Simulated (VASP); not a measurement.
# Geometry relaxation, with input and output: NbN

NbN (Fm-3m, 2 atoms in the cell), computed with Kohn-Sham DFT of a periodic cell, LDA, VASP PAW LDA potentials, recommended, no spin polarisation (VASP 6.6.1).

The structure derives from an entry of the Crystallography Open Database.

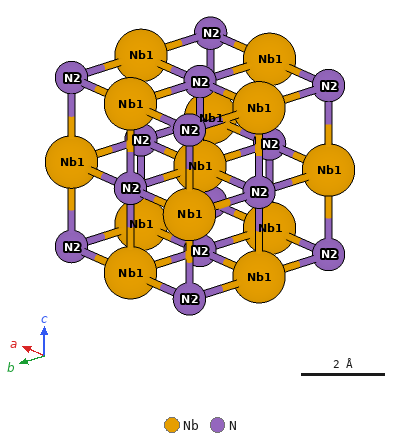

*The structure as given in the input (ball-and-stick view of the cell 4 times as large as that of the calculation, set on its symmetry axes, seen at an oblique angle; atoms are numbered from 1 in the order of the input). An atom can appear more than once, as a periodic image.*

INCAR
```
SYSTEM = NbN
PREC     = Accurate       ! precision mode
ENCUT    = 600            ! plane-wave cutoff, eV
EDIFF    = 1E-7           ! SCF threshold, eV
ISMEAR   = 1              ! smearing method
SIGMA    = 0.1            ! smearing width, eV
LREAL    = .False.        ! projectors in reciprocal space
LASPH    = .True.         ! aspherical terms in the spheres
NELM     = 80             ! most SCF steps
ALGO     = Normal         ! electronic algorithm
ISIF     = 2              ! what is computed and relaxed
LWAVE    = .False.        ! write WAVECAR
LCHARG   = .False.        ! write CHGCAR
GGA      = CA             ! functional
IBRION   = 2              ! ionic algorithm
NSW      = 40             ! ionic steps
EDIFFG   = -0.01          ! ionic threshold
```

KPOINTS
```
regular mesh
0
Gamma
  14 14 14
  0 0 0
```

POSCAR
```
NbN                                     
1.0
    0.0000000000      2.2064364817      2.2064364817
    2.2064364817     -0.0000000000      2.2064364817
    2.2064364817      2.2064364817     -0.0000000000
  Nb              N             
     1     1
Direct
     0.5000000000000000    0.5000000000000000    0.5000000000000000
     0.0000000000000000    0.0000000000000000    0.0000000000000000
```

Run on 1 thread of Intel Xeon (Sapphire Rapids), 360 GiB of memory available, shared host.

Run as:
```bash
cat potpaw_LDA.64/Nb_sv/POTCAR potpaw_LDA.64/N/POTCAR > POTCAR
mpirun -np 1 vasp_std > vasp.out
```

OSZICAR
```
N       E                     dE             d eps       ncg     rms          rms(c)
DAV:   1     0.189157612043E+03    0.18916E+03   -0.11186E+04  2704   0.164E+03
DAV:   2    -0.113288647866E+02   -0.20049E+03   -0.19225E+03  3242   0.559E+02
DAV:   3    -0.254941622663E+02   -0.14165E+02   -0.13748E+02  4695   0.116E+02
DAV:   4    -0.262209873541E+02   -0.72683E+00   -0.72459E+00  3569   0.215E+01
DAV:   5    -0.262499235455E+02   -0.28936E-01   -0.28920E-01  4432   0.395E+00    0.125E+01
DAV:   6    -0.230371720915E+02    0.32128E+01   -0.16124E+01  4426   0.396E+01    0.462E+00
DAV:   7    -0.228386363194E+02    0.19854E+00   -0.90770E-01  4266   0.105E+01    0.266E+00
DAV:   8    -0.228111122823E+02    0.27524E-01   -0.17452E-01  3770   0.452E+00    0.724E-01
DAV:   9    -0.228084656692E+02    0.26466E-02   -0.28106E-02  4006   0.182E+00    0.433E-01
DAV:  10    -0.228081391509E+02    0.32652E-03   -0.17426E-03  3646   0.478E-01    0.130E-01
DAV:  11    -0.228080781789E+02    0.60972E-04   -0.44076E-04  4318   0.219E-01    0.333E-02
DAV:  12    -0.228080781744E+02    0.44906E-08   -0.28979E-05  3375   0.553E-02    0.656E-03
DAV:  13    -0.228080778833E+02    0.29111E-06   -0.22689E-06  4582   0.163E-02    0.441E-03
DAV:  14    -0.228080778050E+02    0.78307E-07   -0.22509E-07  2259   0.783E-03
   1 F= -.22808078E+02 E0= -.22807847E+02  d E =-.228081E+02
```

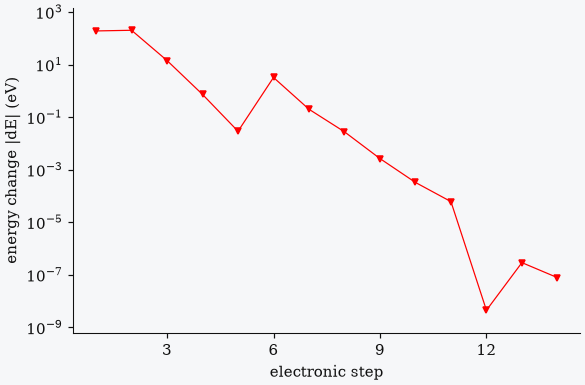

*Convergence of the self-consistent field: energy change |dE| against the electronic step.*

It takes 14 electronic steps. The density is held fixed in the first few steps, and dE rises again when its update begins.

Parts of OUTCAR
```
SYSTEM = NbN
   PREC = Accurate
   ENCUT = 600
   EDIFF = 1E-7
   ISMEAR = 1
   LREAL = .False.
   LASPH = .True.
   NELM = 80
   ISIF = 2
   GGA = CA
   IBRION = 2
   NSW = 40
   EDIFFG = -0.01

 ion  position               nearest neighbor table
   1  0.500  0.500  0.500-   2 2.21   2 2.21   2 2.21   2 2.21   2 2.21   2 2.21
   2  0.000  0.000  0.000-   1 2.21   1 2.21   1 2.21   1 2.21   1 2.21   1 2.21

  LATTYP: Found a face centered cubic cell.
 ALAT       =     4.4128729634

  Lattice vectors:

 A1 = (   0.0000000000,   2.2064364817,   2.2064364817)
 A2 = (   2.2064364817,   0.0000000000,   2.2064364817)
 A3 = (   2.2064364817,   2.2064364817,   0.0000000000)

Analysis of symmetry for initial positions (statically):
=====================================================================
 Subroutine PRICEL returns:
 Original cell was already a primitive cell.

 Routine SETGRP: Setting up the symmetry group for a
 face centered cubic supercell.

 Subroutine GETGRP returns: Found 48 space group operations
 (whereof 48 operations were pure point group operations)
 out of a pool of 48 trial point group operations.

The static configuration has the point symmetry O_h .

Analysis of symmetry for dynamics (positions and initial velocities):
=====================================================================
 Subroutine PRICEL returns:
 Original cell was already a primitive cell.

 Routine SETGRP: Setting up the symmetry group for a
 face centered cubic supercell.

 Subroutine GETGRP returns: Found 48 space group operations
 (whereof 48 operations were pure point group operations)
 out of a pool of 48 trial point group operations.

The dynamic configuration has the point symmetry O_h .

 Subroutine INISYM returns: Found 48 space group operations
 (whereof 48 operations are pure point group operations),
 and found     1 'primitive' translations

----------------------------------------------------------------------------------------

                                     Primitive cell

  volume of cell :      21.4835

  direct lattice vectors                    reciprocal lattice vectors
     0.000000000  2.206436482  2.206436482    -0.226609741  0.226609741  0.226609741
     2.206436482  0.000000000  2.206436482     0.226609741 -0.226609741  0.226609741
     2.206436482  2.206436482  0.000000000     0.226609741  0.226609741 -0.226609741

  length of vectors
     3.120372397  3.120372397  3.120372397     0.392499585  0.392499585  0.392499585

  position of ions in fractional coordinates (direct lattice)
     0.500000000  0.500000000  0.500000000
     0.000000000  0.000000000  0.000000000

  ion indices of the primitive-cell ions
   primitive index   ion index
                 1           1
                 2           2

----------------------------------------------------------------------------------------

 KPOINTS: regular mesh

Automatic generation of k-mesh.
 Grid dimensions read from file:
 generate k-points for:   14   14   14

 Generating k-lattice:

  Cartesian coordinates                     Fractional coordinates (reciprocal lattice)
    -0.016186410  0.016186410  0.016186410     0.071428571  0.000000000  0.000000000
     0.016186410 -0.016186410  0.016186410     0.000000000  0.071428571  0.000000000
     0.016186410  0.016186410 -0.016186410     0.000000000  0.000000000  0.071428571

  Length of vectors
     0.028035685  0.028035685  0.028035685

  Shift w.r.t. Gamma in fractional coordinates (k-lattice)
     0.000000000  0.000000000  0.000000000

 Subroutine IBZKPT returns following result:
 ===========================================

 Found    104 irreducible k-points:

 Following reciprocal coordinates:
            Coordinates               Weight
  0.000000  0.000000  0.000000      1.000000
  0.071429  0.000000  0.000000      8.000000
  0.142857  0.000000  0.000000      8.000000
  0.214286  0.000000  0.000000      8.000000
  0.285714  0.000000  0.000000      8.000000
  0.357143  0.000000  0.000000      8.000000
  0.428571  0.000000  0.000000      8.000000
  0.500000  0.000000  0.000000      4.000000
  0.071429  0.071429  0.000000      6.000000
  0.142857  0.071429  0.000000     24.000000
  0.214286  0.071429  0.000000     24.000000
  0.285714  0.071429  0.000000     24.000000
  0.357143  0.071429  0.000000     24.000000
  0.428571  0.071429  0.000000     24.000000
  0.500000  0.071429  0.000000     24.000000
 -0.428571  0.071429  0.000000     24.000000
 -0.357143  0.071429  0.000000     24.000000
 -0.285714  0.071429  0.000000     24.000000
 -0.214286  0.071429  0.000000     24.000000
 -0.142857  0.071429  0.000000     24.000000
 -0.071429  0.071429  0.000000     12.000000
  0.142857  0.142857  0.000000      6.000000
  0.214286  0.142857  0.000000     24.000000
  0.285714  0.142857  0.000000     24.000000
 [... further k-points ...]
   k-points           NKPTS =    104   k-points in BZ     NKDIM =    104   number of bands    NBANDS=     13
   number of dos      NEDOS =    301   number of ions     NIONS =      2
   total plane-waves  NPLWV =  21952
   dimension x,y,z NGX =    28 NGY =   28 NGZ =   28
   dimension x,y,z NGXF=    56 NGYF=   56 NGZF=   56
   ions per type =               1   1
   NGX,Y,Z   is equivalent  to a cutoff of  14.92, 14.92, 14.92 a.u.
   NGXF,Y,Z  is equivalent  to a cutoff of  29.84, 29.84, 29.84 a.u.
 SYSTEM =  NbN
   PREC   = accura    normal or accurate (medium, high low for compatibility)
   ISTART =      0    job   : 0-new  1-cont  2-samecut
   ICHARG =      2    charge: 1-file 2-atom 10-const
   ISPIN  =      1    spin polarized calculation?
   LNONCOLLINEAR =      F non collinear calculations
   LSORBIT =      F    spin-orbit coupling
   LASPH  =      T    aspherical Exc in radial PAW
   ENCUT  =  600.0 eV  44.10 Ry    6.64 a.u.   6.23  6.23  6.23*2*pi/ulx,y,z
   NELM   =     80;   NELMIN=  2; NELMDL= -5     # of ELM steps
   EDIFF  = 0.1E-06   stopping-criterion for ELM
   LREAL  =      F    real-space projection
   EDIFFG = -.1E-01   stopping-criterion for IOM
   NSW    =     40    number of steps for IOM
   IBRION =      2    ionic relax: 0-MD 1-quasi-New 2-CG
   NFREE  =      1    steps in history (QN), initial steepest desc. (CG)
   ISIF   =      2    stress and relaxation
   ISYM   =      2    0-nonsym 1-usesym 2-fastsym
   POTIM  = 0.5000    time-step for ionic-motion
   TEBEG  =    0.0;   TEEND  =   0.0 temperature during run
   PSTRESS=    0.0 pullay stress
   NELECT =      18.0000    total number of electrons
   NUPDOWN=      -1.0000    fix difference up-down
   EMIN   =  10.00;   EMAX   =-10.00  energy-range for DOS
   EFERMI =   0.00;   METHOD = LEGACY
   ISMEAR =     1;   SIGMA  =   0.10  broadening in eV -4-tet -1-fermi 0-gaus
   EFERMI_NEDOS =   21; number of points for ismear=-14 and -15
   IALGO  =     38    algorithm
   IMIX   =      4    mixing-type and parameters
     AMIX     =   0.40;   BMIX     =  1.00
     AMIX_MAG =   1.60;   BMIX_MAG =  1.00
  volume/ion in A,a.u.               =      10.74        72.49
  Fermi-wavevector in a.u.,A,eV,Ry     =   1.543349  2.916507 32.408086  2.381927
  Thomas-Fermi vector in A             =   2.649025
   LORBIT       =      0    0 simple, 1 ext, 2 COOP (PROOUT), +10 PAW based schemes
   GGA     = CA    functional components
   LHFCALC =     F    Hartree Fock is set to
   AEXX    =    0.0000 exact exchange contribution
   IVDW    =     0    specifies the selected vdW correction
   LEPSILON=     F    determine dielectric tensor
   LRPA    =     F    only Hartree local field effects (RPA)
 conjugate gradient relaxation of ions
 non-spin polarized calculation
 Methfessel and Paxton  Order N= 1 SIGMA  =   0.10
  energy-cutoff  :      600.00
  volume of cell :       21.48
 maximum number of plane-waves:       730
 NGX is ok and might be reduce to    28
   NGX = 13   NGY = 13   NGZ = 13

 number of electron      18.0000000 magnetization

 Free energy of the ion-electron system (eV)
  ---------------------------------------------------
  ext. energy  EPLUGINS =         0.00000000
  ---------------------------------------------------
  free energy    TOTEN  =       -22.80807780 eV

  energy without entropy =      -22.80738635  energy(sigma->0) =      -22.80784732

 E-fermi :  13.5300     XC(G=0): -13.5647     alpha+bet :-20.1129

 val. band max:       13.5164713159   @ k =  -0.2857   0.4286   0.2143
 cond. band min:      13.5308127692   @ k =  -0.2857   0.3571   0.1429
 fundamental gap:      0.0143414533
 Fermi energy:        13.5300333546

 k-point     1 :       0.0000    0.0000    0.0000
  band No.  band energies     occupation
      1     -42.5079      2.00000
      2     -18.3371      2.00000
      3     -18.3371      2.00000
      4     -18.3371      2.00000
      5      -3.7399      2.00000
      6      10.2872      2.00000
      7      10.2872      2.00000
      8      10.2872      2.00000
      9      11.5771      2.00000
     10      11.5771      2.00000
     11      11.5771      2.00000
     12      13.3854      2.05996
     13      13.3854      2.05996

 k-point     2 :       0.0714    0.0000    0.0000
  band No.  band energies     occupation
      1     -42.5014      2.00000
      2     -18.3922      2.00000
      3     -18.3417      2.00000
      4     -18.3417      2.00000
      5      -3.6287      2.00000
      6       9.6959      2.00000
      7       9.8274      2.00000
      8       9.8274      2.00000
      9      11.7633      2.00000
     10      11.7633      2.00000
     11      11.8950      2.00000
     12      13.9030     -0.00000
     13      13.9030     -0.00000

 k-point     3 :       0.1429    0.0000    0.0000
  band No.  band energies     occupation
      1     -42.4833      2.00000
      2     -18.5438      2.00000
      3     -18.3544      2.00000
      4     -18.3544      2.00000
      5      -3.3136      2.00000
      6       8.5969      2.00000
      7       8.9896      2.00000
      8       8.9896      2.00000
      9      12.1666      2.00000
     10      12.1666      2.00000
     11      12.3388      2.00000
     12      15.0489     -0.00000
     13      15.0489     -0.00000

 k-point     4 :       0.2143    0.0000    0.0000
  band No.  band energies     occupation
      1     -42.4570      2.00000
      2     -18.7562      2.00000
      3     -18.3727      2.00000
      4     -18.3727      2.00000
      5      -2.8452      2.00000
      6       7.4189      2.00000
      7       8.1758      2.00000
      8       8.1758      2.00000
      9      12.7436      2.00000
     10      12.7436      2.00000
     11      12.8034      2.00000
     12      16.3992      0.00000
     13      16.3992      0.00000

 k-point     5 :       0.2857    0.0000    0.0000
  band No.  band energies     occupation
      1     -42.4277      2.00000
      2     -18.9835      2.00000
      3     -18.3929      2.00000
      4     -18.3929      2.00000
      5      -2.2963      2.00000
      6       6.3167      2.00000
      7       7.4976      2.00000
      8       7.4976      2.00000
      9      13.3954      2.06707
     10      13.4536      1.96066
     11      13.4536      1.96066
     12      17.7588      0.00000
     13      17.7588      0.00000

 [... the levels of 18 k-points are left out ...]

 k-point    24 :       0.2857    0.1429    0.0000
  band No.  band energies     occupation
      1     -42.4300      2.00000
      2     -18.8493      2.00000
      3     -18.4561      2.00000
      4     -18.4392      2.00000
      5      -2.5874      2.00000
      6       6.4126      2.00000
      7       8.1652      2.00000
      8       8.5423      2.00000
      9      11.2580      2.00000
     10      14.0778     -0.00000
     11      14.3362     -0.00000
     12      15.6176      0.00000
     13      17.1143      0.00000

 [... further k-points ...]

------------------------ aborting loop because EDIFF is reached ----------------------------------------

  FORCE on cell =-STRESS in cart. coord.  units (eV):
  Direction    XX          YY          ZZ          XY          YZ          ZX
  --------------------------------------------------------------------------------------
  -------------------------------------------------------------------------------------
  Total       -1.6951836     -1.6951836     -1.6951836      0.0000000      0.0000000     -0.0000000
  in kB     -126.4221100   -126.4221100   -126.4221100      0.0000000      0.0000000     -0.0000000
  external PRESSURE =    -126.4221100 kB  Pullay stress =       0.0000000 kB

 VOLUME and BASIS-vectors are now :
 -----------------------------------------------------------------------------
  energy-cutoff  :      600.00
  volume of cell :       21.48
      direct lattice vectors                 reciprocal lattice vectors
     0.000000000  2.206436482  2.206436482    -0.226609741  0.226609741  0.226609741
     2.206436482  0.000000000  2.206436482     0.226609741 -0.226609741  0.226609741
     2.206436482  2.206436482  0.000000000     0.226609741  0.226609741 -0.226609741

 POSITION                                       TOTAL-FORCE (eV/Angst)
 -----------------------------------------------------------------------------------
      2.20644      2.20644      2.20644         0.000000      0.000000     -0.000000
      0.00000      0.00000      0.00000         0.000000      0.000000      0.000000
 -----------------------------------------------------------------------------------
    total drift:                                0.000000      0.000000      0.000000

  FREE ENERGIE OF THE ION-ELECTRON SYSTEM (eV)
  ---------------------------------------------------
  free  energy   TOTEN  =       -22.8080778050 eV

  energy  without entropy=      -22.8073863532  energy(sigma->0) =      -22.80784732

 reached required accuracy - stopping structural energy minimisation
```

CONTCAR
```
NbN
   1.00000000000000
     0.0000000000000000    2.2064364817000000    2.2064364817000000
     2.2064364817000000    0.0000000000000000    2.2064364817000000
     2.2064364817000000    2.2064364817000000    0.0000000000000000
  Nb              N
     1     1
Direct
     0.5000000000000000    0.5000000000000000    0.5000000000000000
     0.0000000000000000    0.0000000000000000    0.0000000000000000

  0.00000000E+00  0.00000000E+00  0.00000000E+00
  0.00000000E+00  0.00000000E+00  0.00000000E+00
```

Summary

```json
{"quantity": "outcome", "value": "converged"}
{"quantity": "space group (tolerance 0.01 Å)", "value": "Fm-3m (225)"}
{"quantity": "electrons treated", "value": "18"}
{"quantity": "free energy", "value": "−22.8081 eV"}
{"quantity": "gap on the k-point mesh", "value": "none (metallic)"}
{"quantity": "pressure", "value": "−12.64 GPa"}
{"quantity": "final volume", "value": "21.48 Å³"}
{"quantity": "largest force (length of the vector)", "value": "under 0.001 eV/Å"}
{"quantity": "wall time", "value": "35 s"}
{"quantity": "peak memory", "value": "0.17 GiB"}
```

Remarks

The cell is under a tension of 12.6 GPa at this level, so it is not at its volume of zero pressure.
